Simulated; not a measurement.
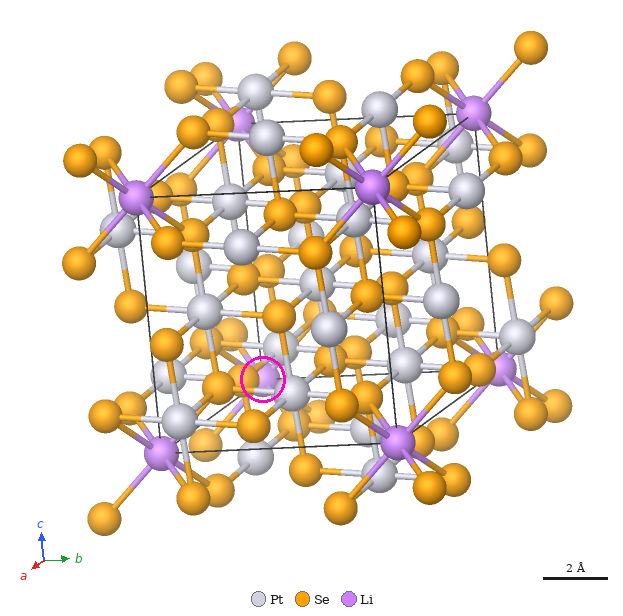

An orthographic ball-and-stick view of the structure, slightly off an axis. One simulation cell is outlined, and atoms on its boundary appear in each equivalent place. Periodic images bonded to atoms of the box are shown as well.

Contacts drawn as bonds: Li–Se up to 3.22 Å, Pt–Se up to 3.19 Å (cut-off distances).

The composition is LiPt₉Se₁₈.

**How many neighbours does Pt have, and of what kind?**

Six Se in a distorted octahedral arrangement at about 2.5 Å.

**Describe the connectivity.**

With all bonds counted the structure is a three-dimensional framework. Leaving out the bonds to Li, what remains is PtSe2 layers parallel to (111).

Its origin is a structure listed in the Materials Project, repeated into a supercell with a point defect put in. The atoms were relaxed in a fixed cell with DFT PBE, scalar-relativistic, plane waves, PAW.

The PBE relaxation behind this (28 atoms in its input) took 3 min (wall time) on 4 threads of Arm Neoverse V2, with a peak memory of 3.6 GiB. The host was shared, and the program was a development build.
